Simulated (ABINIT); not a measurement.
## Geometry relaxation, with input and output: BN (part 1 of 2)

The run: geometry relaxation of BN (2 atoms in the cell). Method and program: Kohn-Sham DFT of a periodic cell, PBE, JTH PAW PBE v2.0, no spin polarisation (ABINIT 10.8.3).

The structure derives from a Materials Project entry. The geometry was changed: uniaxial strain of -1 %.

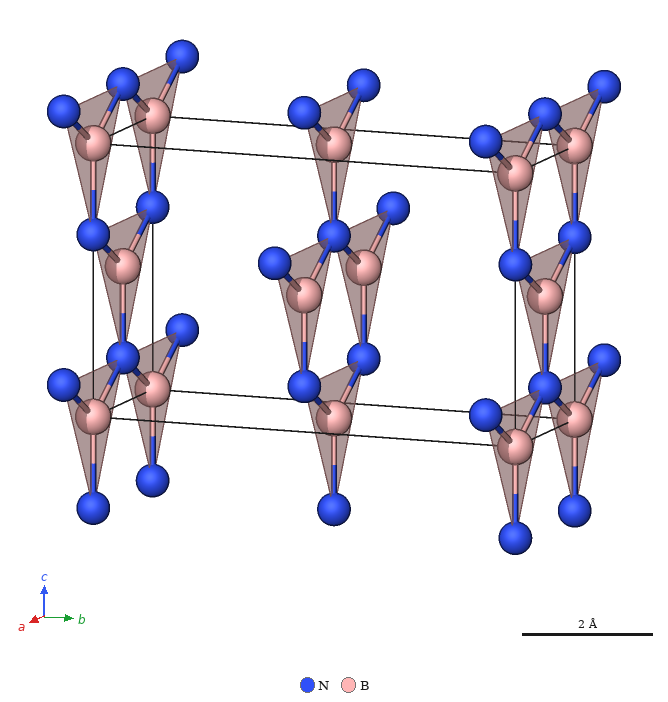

**Figure 1.** The input geometry (polyhedral view of the cell 4 times as large as that of the calculation, set on its symmetry axes, seen slightly off an axis; polyhedra are completed across the faces of the cell).

**Input file**
```
# Pseudopotentials
pp_dirpath "./"
pseudos "N.GGA_PBE-JTH.xml, B.GGA_PBE-JTH.xml"

# Structure
acell 3*1.0
rprim
     0.0000000000     6.6051896378     4.0523860125
     2.3652418778     0.0000000000     4.0523860125
     2.3652418778     6.6051896378     0.0000000000
ntypat 2
znucl 7 5
natom 2
typat 1 2
xcart
     2.3652418778     6.6051896378     5.4030571309
     2.3652418778     6.6051896378     0.0003942972
chkprim 0
chksymtnons 0
tolsym 1.0e-6

# Plane-wave basis
ecut 26.0
pawecutdg 48.0
pawxcdev 0
pawovlp -1

# k points
kptopt 1
ngkpt 8 8 8
nshiftk 1
shiftk 0.0 0.0 0.0

# Exchange and correlation
ixc 11

# Bands and occupations
nband 8
occopt 3
tsmear 0.05 eV

# SCF cycle
nstep 100
tolvrs 1.0e-9

# Output
iomode 3
prtwf 0
prtden 0
prteig 0
prtebands 0
enunit 2

# Relaxation
ionmov 2
ntime 60
tolmxf 0.0002
```

Machine: 1 thread of Arm Neoverse V1, 24 GiB of memory available, shared host.

Command:
```bash
abinit run.abi > log 2>&1
```

**Log**
```
.Version 10.8.3 of ABINIT
 Symmetries : space group Fm m 2 (# 42); Bravais oF (face-center ortho.)
================================================================================
 Values of the parameters that define the memory need of the present run
     intxc =       0    ionmov =       2      iscf =      17    lmnmax =       8
     lnmax =       4     mgfft =      36  mpssoang =       2    mqgrid =    3001
     natom =       2  nloc_mem =       2    nspden =       1   nspinor =       1
    nsppol =       1      nsym =       4    n1xccc =       1    ntypat =       2
    occopt =       3   xclevel =       2
       mpw =         821          nfft =       46656          nkpt =          95
 PAW method is used; the additional fine FFT grid is defined by:
   mgfftf=        50    nfftf =    125000
================================================================================
================================================================================

--------------------------------------------------------------------------------
------------- Echo of variables that govern the present computation ------------
--------------------------------------------------------------------------------
 -outvars: echo values of preprocessed input variables --------
            acell      1.0000000000E+00  1.0000000000E+00  1.0000000000E+00 Bohr
              amu      1.40067400E+01  1.08110000E+01
          chkprim           0
      chksymtnons           0
             ecut      2.60000000E+01 Hartree
           enunit           2
           ionmov           2
                       outvar_i_n : Printing only first  50 k-points.
              ixc          11
                       outvar_i_n : Printing only first  50 k-points.
         kptrlatt        8    0    0      0    8    0      0    0    8
          kptrlen      3.75371403E+01
            natom           2
            nband           8
            ngfft          36      36      36
          ngfftdg          50      50      50
             nkpt          95
            nstep         100
             nsym           4
            ntime          60
           ntypat           2
                       prtocc : prtvol=0, do not print more k-points.
           occopt           3
        pawecutdg      4.80000000E+01 Hartree
          pawovlp     -1.0000000000E+00
         pawxcdev           0
           prtden           0
        prtebands           0
           prteig           0
            prtwf           0
            rprim      0.0000000000E+00  6.6051896378E+00  4.0523860125E+00
                       2.3652418778E+00  0.0000000000E+00  4.0523860125E+00
                       2.3652418778E+00  6.6051896378E+00  0.0000000000E+00
          spgroup          42
           tolmxf      2.00000000E-04
           tolsym      1.00000000E-06
           tolvrs      1.00000000E-09
           tsmear      1.83746611E-03 Hartree
            typat      1  2
           useylm           1
                       outvars : Printing only first  50 k-points.
           xangst      1.2516320992E+00  3.4953158276E+00  2.8591747009E+00
                       1.2516320992E+00  3.4953158276E+00  2.0865309242E-04
            xcart      2.3652418778E+00  6.6051896378E+00  5.4030571309E+00
                       2.3652418778E+00  6.6051896378E+00  3.9429720000E-04
             xred      6.6665134000E-01  6.6665134000E-01  3.3334866000E-01
                       4.8650005057E-05  4.8650005057E-05  9.9995134999E-01
            znucl        7.00000    5.00000

================================================================================

 chkinp: Checking input parameters for consistency.

================================================================================
== DATASET  1 ==================================================================

--- !DatasetInfo
iteration_state: {dtset: 1, }
dimensions: {natom: 2, nkpt: 95, mband: 8, nsppol: 1, nspinor: 1, nspden: 1, mpw: 821, }
cutoff_energies: {ecut:  26.0, pawecutdg:  48.0, }
electrons: {nelect:   8.00000000E+00, charge:   0.00000000E+00, occopt:   3.00000000E+00, tsmear:   1.83746611E-03, }
meta: {optdriver: 0, ionmov: 2, optcell: 0, iscf: 17, paral_kgb: 0, }
...

 Exchange-correlation functional for the present dataset will be:
  GGA: Perdew-Burke-Ernzerhof functional - ixc=11
  J.P.Perdew, K.Burke, M.Ernzerhof, PRL 77, 3865 (1996)

 Real(R)+Recip(G) space primitive vectors, cartesian coordinates (Bohr,Bohr^-1):
 R(1)=  0.0000000  6.6051896  4.0523860  G(1)= -0.2113949  0.0756981  0.1233841
 R(2)=  2.3652419  0.0000000  4.0523860  G(2)=  0.2113949 -0.0756981  0.1233841
 R(3)=  2.3652419  6.6051896  0.0000000  G(3)=  0.2113949  0.0756981 -0.1233841
 Unit cell volume ucvol=  1.2661981E+02 bohr^3
 Angles (23,13,12)=  8.02156532E+01  3.66333138E+01  6.31510330E+01 degrees

 Coarse grid specifications (used for wave-functions):

 getcut: wavevector=  0.0000  0.0000  0.0000  ngfft=  36  36  36
         ecut(hartree)=     26.000   => boxcut(ratio)=   2.02401

 Fine grid specifications (used for densities):

 getcut: wavevector=  0.0000  0.0000  0.0000  ngfft=  50  50  50
         ecut(hartree)=     48.000   => boxcut(ratio)=   2.06906

--- Pseudopotential description ------------------------------------------------
- pspini: atom type   1  psp file is ./N.GGA_PBE-JTH.xml
 Pseudopotential format is: paw10
 basis_size (lnmax)=  4 (lmn_size=  8), orbitals=   0   0   1   1
 Spheres core radius: rc_sph= 1.20497474
 Shapefunction is SIN type: shapef(r)=[sin(pi*r/rshp)/(pi*r/rshp)]**2
 Radius for shape functions =  1.00243812
 Compensation charge density is not taken into account in XC energy/potential

- pspini: atom type   2  psp file is ./B.GGA_PBE-JTH.xml
 Pseudopotential format is: paw10
 basis_size (lnmax)=  4 (lmn_size=  8), orbitals=   0   0   1   1
 Spheres core radius: rc_sph= 1.70616958
 Shapefunction is SIN type: shapef(r)=[sin(pi*r/rshp)/(pi*r/rshp)]**2
 Radius for shape functions =  1.40269776
 Compensation charge density is not taken into account in XC energy/potential

   5.83076110E+01                                ecore*ucvol(ha*bohr**3)
--------------------------------------------------------------------------------

================================================================================

=== [ionmov= 2] Broyden-Fletcher-Goldfarb-Shanno method (forces)
================================================================================

--- Iteration: ( 1/60) Internal Cycle: (1/1)
--------------------------------------------------------------------------------

---SELF-CONSISTENT-FIELD CONVERGENCE--------------------------------------------

--- !BeginCycle
iteration_state: {dtset: 1, itime: 1, icycle: 1, }
solver: {iscf: 17, nstep: 100, nline: 4, wfoptalg: 10, }
tolerances: {tolvrs: 1.00E-09, }
...

     iter   Etot(hartree)      deltaE(h)  residm     nres2
 ETOT  1  -13.026537572952    -1.303E+01 9.176E-02 7.219E+01
 ETOT  2  -12.990661104579     3.588E-02 1.678E-02 1.392E+01
 ETOT  3  -12.984161977205     6.499E-03 1.249E-03 1.387E+00
 ETOT  4  -12.982893686725     1.268E-03 1.629E-03 5.740E-02
 ETOT  5  -12.983023148921    -1.295E-04 1.996E-04 2.197E-02
 ETOT  6  -12.983053520806    -3.037E-05 2.735E-04 5.853E-04
 ETOT  7  -12.983055806930    -2.286E-06 4.608E-05 5.614E-05
 ETOT  8  -12.983056012530    -2.056E-07 8.740E-05 1.730E-06
 ETOT  9  -12.983056016573    -4.043E-09 1.038E-05 8.848E-08
 ETOT 10  -12.983056016702    -1.282E-10 2.861E-05 6.159E-09
 ETOT 11  -12.983056016708    -6.228E-12 2.690E-06 5.147E-10

 At SCF step   11       nres2   =  5.15E-10 < tolvrs=  1.00E-09 =>converged.

 Cartesian components of stress tensor (hartree/bohr^3)
  sigma(1 1)= -2.02575933E-04  sigma(3 2)=  0.00000000E+00
  sigma(2 2)= -6.39216154E-05  sigma(3 1)=  0.00000000E+00
  sigma(3 3)= -4.56434494E-04  sigma(2 1)=  0.00000000E+00

--- !ResultsGS
iteration_state: {dtset: 1, itime: 1, icycle: 1, }
comment   : Summary of ground state results
lattice_vectors:
- [  0.0000000,   6.6051896,   4.0523860, ]
- [  2.3652419,   0.0000000,   4.0523860, ]
- [  2.3652419,   6.6051896,   0.0000000, ]
lattice_lengths: [   7.74922,    4.69214,    7.01590, ]
lattice_angles: [ 80.216,  36.633,  63.151, ] # degrees, (23, 13, 12)
lattice_volume:   1.2661981E+02
convergence: {deltae: -6.228E-12, res2:  5.147E-10, residm:  2.690E-06, diffor: null, }
etotal    :  -1.29830560E+01
entropy   :   0.00000000E+00
fermie    :   1.64997951E-01
cartesian_stress_tensor: # hartree/bohr^3
- [ -2.02575933E-04,   0.00000000E+00,   0.00000000E+00, ]
- [  0.00000000E+00,  -6.39216154E-05,   0.00000000E+00, ]
- [  0.00000000E+00,   0.00000000E+00,  -4.56434494E-04, ]
pressure_GPa:   7.0898E+00
xred      :
- [  6.6665E-01,   6.6665E-01,   3.3335E-01,  N]
- [  4.8650E-05,   4.8650E-05,   9.9995E-01,  B]
cartesian_forces: # hartree/bohr
- [ -2.37713997E-19,   9.10496728E-20,  -3.05476580E-03, ]
- [  2.37713997E-19,  -9.10496728E-20,   3.05476580E-03, ]
force_length_stats: {min:   3.05476580E-03, max:   3.05476580E-03, mean:   3.05476580E-03, }
...

 Integrated electronic density in atomic spheres:
 ------------------------------------------------
 Atom  Sphere_radius  Integrated_density
    1        1.20497          2.72510103
    2        1.70617          2.25634444

---OUTPUT-----------------------------------------------------------------------

 Cartesian coordinates (xcart) [bohr]
  2.36524187780000E+00  6.60518963780000E+00  5.40305713090000E+00
  2.36524187780000E+00  6.60518963780000E+00  3.94297200000000E-04
 Reduced coordinates (xred)
  6.66651340004841E-01  6.66651340004841E-01  3.33348659995159E-01
  4.86500050568396E-05  4.86500050566466E-05  9.99951349994944E-01
 Cartesian forces (fcart) [Ha/bohr]; max,rms= 3.05477E-03 1.76367E-03 (free atoms)
 -2.37713996975820E-19  9.10496727644076E-20 -3.05476580349221E-03
  2.37713996975820E-19 -9.10496727644076E-20  3.05476580349221E-03
 Gradient of E wrt nuclear positions in reduced coordinates (gred)
  1.23790902135352E-02  1.23790902135352E-02 -3.91492544821135E-20
 -1.23790902135352E-02 -1.23790902135352E-02  3.91492544821135E-20
 Total energy (etotal) [Ha]= -1.29830560167078E+01

--- Iteration: ( 2/60) Internal Cycle: (1/1)
--------------------------------------------------------------------------------

---SELF-CONSISTENT-FIELD CONVERGENCE--------------------------------------------

--- !BeginCycle
iteration_state: {dtset: 1, itime: 2, icycle: 1, }
solver: {iscf: 17, nstep: 100, nline: 4, wfoptalg: 10, }
tolerances: {tolvrs: 1.00E-09, }
...

     iter   Etot(hartree)      deltaE(h)  residm     nres2
 ETOT  1  -12.983079055369    -1.298E+01 2.334E-06 2.797E-02
 ETOT  2  -12.983066209758     1.285E-05 7.236E-07 1.402E-03
 ETOT  3  -12.983066016994     1.928E-07 2.472E-07 8.628E-05
 ETOT  4  -12.983066098136    -8.114E-08 3.137E-07 1.204E-05
 ETOT  5  -12.983066140508    -4.237E-08 6.074E-08 4.016E-06
 ETOT  6  -12.983066139682     8.254E-10 1.208E-07 1.123E-07
 ETOT  7  -12.983066143589    -3.907E-09 2.829E-08 5.607E-08
 ETOT  8  -12.983066143505     8.392E-11 5.345E-08 6.213E-09
 ETOT  9  -12.983066143406     9.889E-11 2.433E-08 1.385E-10

 At SCF step    9       nres2   =  1.38E-10 < tolvrs=  1.00E-09 =>converged.
```
